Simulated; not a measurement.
**Run report: Ge, single-point calculation**

- system: Ge (8 atoms in the cell)
- method: DFT PBEsol, scalar-relativistic, plane waves, PAW, no spin polarisation

The structure derives from a Materials Project entry. It belongs to a series of runs on one base structure; here: strain -0.0300 x Voigt [1, -1, 0, 0, 0, 0], atoms carried along. Figures and captions count atoms from 1; the log counts them from 0 in places.

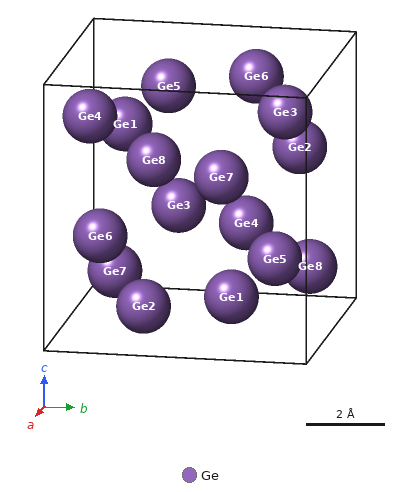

Fig. 1: The input geometry (spheres-only view of the cell 2 times as large as that of the calculation, set on its symmetry axes, seen slightly off an axis; atoms are numbered from 1 in the order of the input). An atom can appear more than once, as a periodic image.

**Results in brief**

```json
{"quantity": "outcome", "value": "converged"}
{"quantity": "space group (tolerance 0.01 Å)", "value": "Ibca (73)"}
{"quantity": "electrons treated", "value": "112"}
{"quantity": "free energy", "value": "−34026.9610 eV"}
{"quantity": "Fermi energy", "value": "9.410 eV"}
{"quantity": "gap on the k-point mesh", "value": "none (metallic)"}
{"quantity": "pressure", "value": "0.21 GPa"}
{"quantity": "largest force (length of the vector)", "value": "0.261 eV/Å"}
{"quantity": "hardware", "value": "2 threads of Arm Neoverse V2, 24 GiB of memory available, shared host"}
{"quantity": "wall time", "value": "42 s (CPU time 83 s)"}
{"quantity": "peak memory", "value": "0.96 GiB"}
```

**The input**
```yaml
crystal:
  lattice:
    - [-3.3655732051, 3.5737529909, 3.469663098]
    - [3.3655732051, -3.5737529909, 3.469663098]
    - [3.3655732051, 3.5737529909, -3.469663098]
  atoms:
    - { symbol: Ge, position: [0.5, 0.0, 0.7958385093] }
    - { symbol: Ge, position: [0.7958385093, 0.5, 0.0] }
    - { symbol: Ge, position: [0.0, 0.7958385093, 0.5] }
    - { symbol: Ge, position: [0.7041614907, 0.7041614907, 0.7041614907] }
    - { symbol: Ge, position: [0.5, 0.0, 0.2041614907] }
    - { symbol: Ge, position: [0.2041614907, 0.5, 0.0] }
    - { symbol: Ge, position: [0.0, 0.2041614907, 0.5] }
    - { symbol: Ge, position: [0.2958385093, 0.2958385093, 0.2958385093] }
basis:
  ecutwfc: 420
kpoints:
  mp_grid: { grid: [8, 8, 8] }
hamiltonian:
  xc: pbesol
scf:
  occupations: { method: gaussian, width: 0.15 }
output:
  forces: true
  stress: true
  eigenvalues: true
  write_density: true
  write_potential: true
  elf: true
  volumetric_format: npy
```

Launch command:
```bash
dft run input.yaml --threads 2 --pin off --max-ram 5120MiB --backend cpu --events-out ev --progress --plain --runs-dir out
```

**Output**
```
Engine: dft, aarch64-unknown-linux-gnu
Pseudopotentials: kind: paw
Pseudopotential: Ge, paw, valence charge 14, recommended cutoff 420 eV (normal), Ge.paw
Functional definition: PBEsol
  exchange = pbesol_x
  correlation = pbesol_c
Crystal: 8 atoms, lattice volume = 166.929 Å³
Basis set: ecut = 420 eV, 3247 PW (Γ), exchange–correlation on 90×90×90 points (8 copies of the dense FFT grid, shifted against one another)
Bands: 68, of which v1, the nominal top of the filled ones, is band 56 counted from 1 (55 counted from 0)
Symmetry: 8 space group operations
Space group: Ibca (ITA 73), of the structure as read, at distance tolerance 5.5e-5 Å
k-points: 95 of 512
Non-local potential: Ge, projectors of the file, l = 0: 2, l = 1: 2, l = 2: 3, l = 3: 1
PAW form: soft (Blöchl's): semilocal exchange-correlation on the pseudo side does not see the compensation charge
PAW frozen core: Ge, regenerated for the run's functional, and the local potential with it (the file was generated under x = pbe(κ = 0.804, μ = 0.2195149727645171), c = pbe(β = 0.06672455060314922))
PAW one-centre angular grid: Ge, 590 points (default); XC on 64 Gauss nodes
Initial density: superposition of atomic densities (neutral atoms: chi_scale 0, normalization atom), corrected by the library's trained network
Initial wavefunctions: pseudopotential atomic-orbital guess
Functional: x = pbesol(κ = 0.804, μ = 0.12345679012345678), c = pbesol(β = 0.046)
SCF iter   1: F=—  HF=-34026.967211 eV  |F-HF|=—  |Δ(HF+E_count)|=         —  Δρ=2.11e-3  dr2=6.04e-3  ethr=1.77e-3  ⟨swp⟩=5.4  Hψ=22483  notcnv=0
preconditioner: auto → Kerker (q_TF=auto, 2.553 Å⁻¹)  [metal: Δε(μ)=0.011 eV  Ē_g=22.471 eV  σ=0.150 eV  W_gap=0.04  n_scr=46 (ndim 8)  ℏωp=30.4 eV  f_vac=0.000  D(μ)=1.47/eV (n_scr^D=4)]
SCF iter   2: F=—  HF=-34026.961521 eV  |F-HF|=—  |Δ(HF+E_count)|=   5.69e-3  Δρ=1.50e-3  dr2=3.02e-3  ethr=5.40e-6  ⟨swp⟩=2.4  Hψ=12836  notcnv=0
SCF iter   3: F=—  HF=-34026.961907 eV  |F-HF|=—  |Δ(HF+E_count)|=   3.85e-4  Δρ=9.10e-4  dr2=5.28e-4  ethr=2.69e-6  ⟨swp⟩=2.0  Hψ=11350  notcnv=0
SCF iter   4: F=—  HF=-34026.961015 eV  |F-HF|=—  |Δ(HF+E_count)|=   8.92e-4  Δρ=3.19e-4  dr2=1.01e-4  ethr=4.72e-7  ⟨swp⟩=2.0  Hψ=11345  notcnv=0
SCF iter   5: F=—  HF=-34026.961000 eV  |F-HF|=—  |Δ(HF+E_count)|=   1.55e-5  Δρ=1.71e-4  dr2=2.23e-5  ethr=9.02e-8  ⟨swp⟩=2.0  Hψ=11344  notcnv=0
SCF iter   6: F=—  HF=-34026.961026 eV  |F-HF|=—  |Δ(HF+E_count)|=   2.65e-5  Δρ=2.21e-5  dr2=5.24e-7  ethr=1.99e-8  ⟨swp⟩=2.0  Hψ=9825  notcnv=0
SCF iter   7: F=-34026.961026 eV  HF=-34026.961026 eV  |F-HF|=8.31e-8  |Δ(HF+E_count)|=   1.84e-7  Δρ=7.52e-6  dr2=4.53e-8  ethr=8.93e-11  ⟨swp⟩=10.9  Hψ=49891  notcnv=0
SCF 1 converged in 7 iterations: F = -34026.961026 eV  dr2 = 4.53e-8
  greatest PAW one-centre occupation: 0.998 electrons in one spin orbital (limit 2), on the Ge atom at site 5 (counted from 0), in its partial waves of l = 2
SCF converged after 7 iterations
Free energy (F): -34026.961026 eV
Harris-Foulkes:  -34026.961026 eV  (|F-HF|=8.31e-8)
Internal energy: -34026.944410 eV  (E = F + TS)
E sigma→0 (E₀):  -34026.952718 eV
Entropy (-TS):   -0.016615 eV (-2.077 meV/atom)
Fermi energy:    9.410064 eV
--- Per-component energies (eV) ---
  E_band       = -1095.788766
  E_kinetic    = 891.111433
  E_local      = -18703.563011  (includes V_loc(G=0)·N_el)
  E_nonlocal   = 3356.653437
  E_hartree    = 8187.801902
  E_xc         = -600.066307
  E_vxc        = -518.140944  (∫ρ·V_xc dr)
  E_paw        = -15828.174115  (= ΣΔE_a)
  E_vpaw       = -2497.485272  (= ΣTr[D̂ρ^β])
  E_aug_tail   = 0.002365  (compensation charges beyond the density's cutoff)
  E_ewald      = -11338.053605
  E_core_change = 7.343490  (= ΣΔE_core)
  E_smearing   = -0.016615  (= −TS)
  E_closure    = -0.000000  (closes the sum)
  Σ components = -34026.961026   (vs F -34026.961026, Δ=0.00e0)
--- Forces (eV/Å), atoms counted from 1 ---
  atom   1  Ge     0.05802225    -0.21602804    -0.13454573
  atom   2  Ge    -0.05802225    -0.21602804     0.13454573
  atom   3  Ge     0.05802225     0.21602804     0.13454573
  atom   4  Ge    -0.05802225     0.21602804    -0.13454573
  atom   5  Ge    -0.05802225     0.21602804     0.13454573
  atom   6  Ge     0.05802225     0.21602804    -0.13454573
  atom   7  Ge    -0.05802225    -0.21602804    -0.13454573
  atom   8  Ge     0.05802225    -0.21602804     0.13454573
  max |Σ_I F_I| component: 1.11e-16 eV/Å
--- Stress (GPa, compression-positive) ---
        3.353832      -0.000000      -0.000000
       -0.000000      -2.995451       0.000000
       -0.000000       0.000000       0.275380
  P = ⅓ Tr σ = 0.2113 GPa (2.113 kbar)
--- Band table (eV; the first three rows and the last of 95) ---
  k-point 0: bands = ["-15.4167", "-15.4158", "-15.4143", "-15.4043", "-15.4036", "-15.3930", "-15.3894", "-15.3817", "-15.3526", "-15.3522", "-15.3498", "-15.2935", "-15.2858", "-15.2834", "-15.2659", "-15.2592", "-15.2476", "-15.2464", "-15.2342", "-15.2307", "-15.2283", "-15.2120", "-15.2062", "-15.2022", "-15.1960", "-15.1928", "-15.1680", "-15.1622", "-15.1538", "-15.1513", "-15.1511", "-15.1480", "-15.1380", "-15.1361", "-15.1252", "-15.1248", "-15.1152", "-15.0689", "-15.0605", "-15.0544", "-3.5500", "0.1123", "0.5118", "0.6387", "0.9735", "2.3904", "2.5136", "2.5436", "4.8316", "4.9005", "5.7019", "5.7403", "5.8664", "7.7941", "8.1349", "8.9036", "10.4954", "10.9982", "11.6004", "13.1276", "13.2221", "13.5355", "13.9865", "14.4109", "14.5120", "16.0879", "16.1315", "16.1842"]
  k-point 1: bands = ["-15.4155", "-15.4151", "-15.4151", "-15.4053", "-15.4034", "-15.3920", "-15.3825", "-15.3824", "-15.3530", "-15.3487", "-15.3457", "-15.2967", "-15.2922", "-15.2874", "-15.2739", "-15.2532", "-15.2517", "-15.2432", "-15.2360", "-15.2321", "-15.2282", "-15.2159", "-15.2135", "-15.1994", "-15.1973", "-15.1798", "-15.1742", "-15.1643", "-15.1594", "-15.1540", "-15.1497", "-15.1417", "-15.1362", "-15.1282", "-15.1258", "-15.1202", "-15.1149", "-15.0691", "-15.0620", "-15.0563", "-3.4612", "-0.0586", "0.3672", "0.3696", "0.9998", "2.3879", "2.6176", "2.8183", "4.7534", "5.0099", "6.0128", "6.0770", "6.2152", "7.4195", "8.0413", "8.5388", "10.8853", "11.0025", "12.0375", "12.4445", "12.8420", "12.8638", "14.1052", "14.4020", "14.7530", "15.3178", "15.3760", "15.4384"]
  k-point 2: bands = ["-15.4166", "-15.4146", "-15.4115", "-15.4057", "-15.4014", "-15.3868", "-15.3817", "-15.3705", "-15.3563", "-15.3437", "-15.3335", "-15.3037", "-15.3030", "-15.2934", "-15.2888", "-15.2614", "-15.2451", "-15.2436", "-15.2394", "-15.2393", "-15.2259", "-15.2221", "-15.2169", "-15.1961", "-15.1907", "-15.1891", "-15.1726", "-15.1667", "-15.1609", "-15.1579", "-15.1494", "-15.1360", "-15.1265", "-15.1201", "-15.1191", "-15.1160", "-15.1113", "-15.0699", "-15.0659", "-15.0615", "-3.1961", "-0.6481", "0.0037", "0.1003", "1.1426", "2.0997", "3.0461", "3.4332", "4.6791", "5.5343", "6.2388", "6.6913", "7.0524", "7.2484", "7.4622", "8.4547", "10.1538", "11.1525", "11.8460", "11.9112", "12.3883", "13.2486", "13.4631", "13.4722", "14.3974", "14.7465", "15.1305", "15.6832"]
  k-point 94: bands = ["-15.4265", "-15.4212", "-15.4112", "-15.3808", "-15.3776", "-15.3643", "-15.3640", "-15.3617", "-15.3462", "-15.3275", "-15.3110", "-15.3099", "-15.3077", "-15.3017", "-15.2907", "-15.2867", "-15.2803", "-15.2742", "-15.2598", "-15.2452", "-15.2393", "-15.2289", "-15.2224", "-15.2098", "-15.2088", "-15.2074", "-15.1823", "-15.1758", "-15.1717", "-15.1342", "-15.1322", "-15.1294", "-15.1050", "-15.1034", "-15.0971", "-15.0911", "-15.0862", "-15.0843", "-15.0783", "-15.0782", "-1.6140", "-1.3531", "-1.1781", "0.0658", "0.0816", "0.2988", "3.5648", "5.8307", "5.9306", "5.9872", "6.9845", "7.0042", "7.0186", "7.8042", "9.7354", "9.7385", "10.1343", "10.8220", "11.7330", "11.8974", "12.0144", "12.3915", "12.6115", "12.7500", "13.1597", "13.2226", "13.4379", "13.7817"]
```

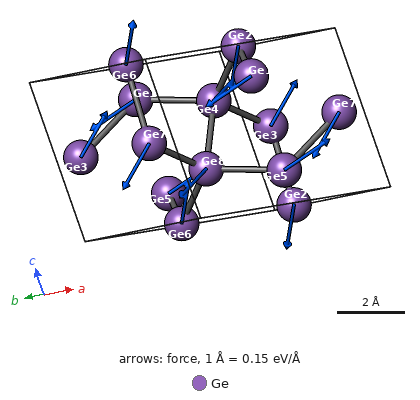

Fig. 2: Forces on the atoms as blue arrows (ball-and-stick view of the cell of the calculation, seen at an oblique angle; atoms are numbered from 1 in the order of the input). The largest act on all 8 Ge atoms (0.26 eV/Å). The geometry is not a stationary point of this energy.

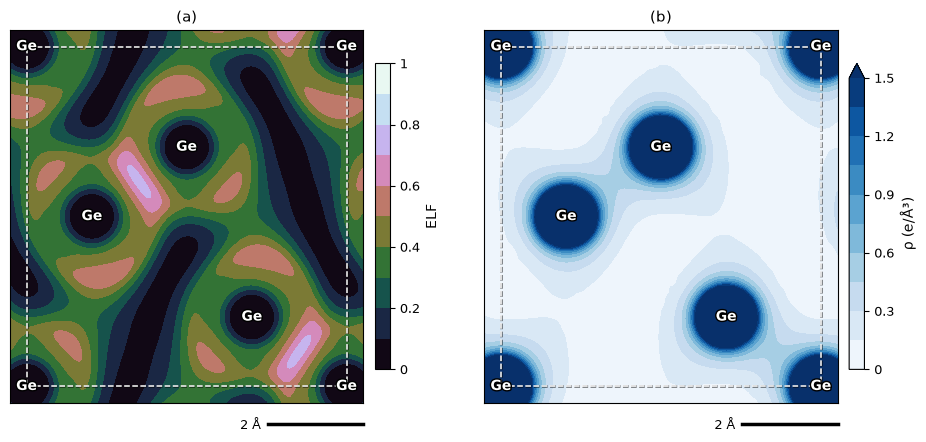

Fig. 3: (a) ELF; (b) valence pseudo-density on the (010) plane of the conventional cell. Atoms in the plane: Ge. Ge–Ge (2.47 Å): ρ at the midpoint is about 0.48 e/Å³; the ELF peaks at about 0.75 between the atoms, which marks a covalent bond. Away from the nuclei the density in this plane falls to 0.05 e/Å³ at its lowest. The plotted fields are those of the smooth pseudo-waves, so they aren't physical inside the PAW spheres.

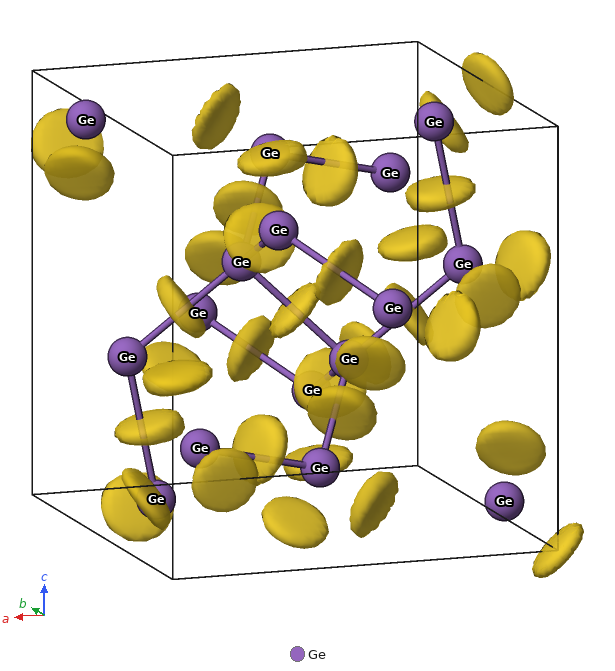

Fig. 4: Isosurface of the electron localisation function at 0.65 (yellow), seen at an oblique angle. Only the valence region is drawn (cores and ρ < 0.01 e/Å³ removed). Sticks mark near contacts. The outline is the cell set on symmetry axes. The ELF exceeds this value in 32 regions between bonded Ge–Ge atoms (shared pairs), counted in one cell of 16 atoms. Ge–Ge (2.55 Å): the ELF peaks at about 0.75 between the atoms, as expected for localised, shared-pair bonding.
